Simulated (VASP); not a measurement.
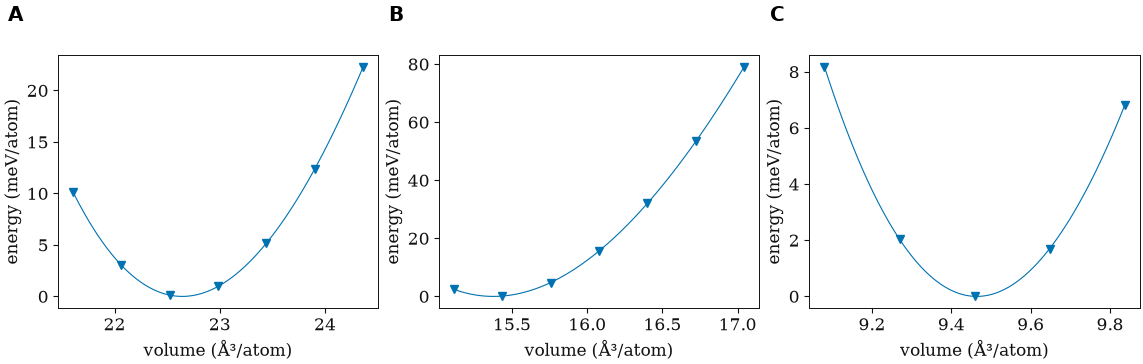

Each panel shows the energy against volume for one of these solids: BaZn₂As₂, I4/mmm (No. 139); MgB₂, P6/mmm (No. 191); TiPd, Pm-3m (No. 221).

Method: plane-wave DFT, no spin polarisation; energies at scaled volumes of the given cell, shape and fractions fixed, counted from the fit's minimum, third-order Birch-Murnaghan fit (VASP 6.6.1). Level: PBEsol.

Q: Which panel belongs to which solid?

A: A is BaZn₂As₂ (energy from 0.13 meV/atom to 22.31 meV/atom, V0 22.64 Å³/atom, B0 62.6 GPa); B is TiPd (energy from 0.12 meV/atom to 79.12 meV/atom, V0 15.38 Å³/atom, B0 170 GPa); C is MgB₂ (energy from 0.00 meV/atom to 8.18 meV/atom, V0 9.464 Å³/atom, B0 158 GPa).

For BaZn₂As₂, limits of the calculation: the atomic fractions, and in a volume scan the shape, are frozen while scaling, which makes layered, chain and framework solids too stiff.

For MgB₂, limits of the calculation: the atomic fractions, and in a volume scan the shape, are frozen while scaling, which makes layered, chain and framework solids too stiff.

Wall-clock times: PBEsol equation of state (20 runs, 2 to 5 atoms), 7.3 s to 24 min each on 1 to 2 MPI ranks; PBEsol single point (5 atoms), 3.6 min on 2 MPI ranks. They ran on various AMD EPYC and Intel Xeon processors. The times give a sense of scale, and aren't a controlled comparison. The hosts were shared with other jobs, which can slow a run.
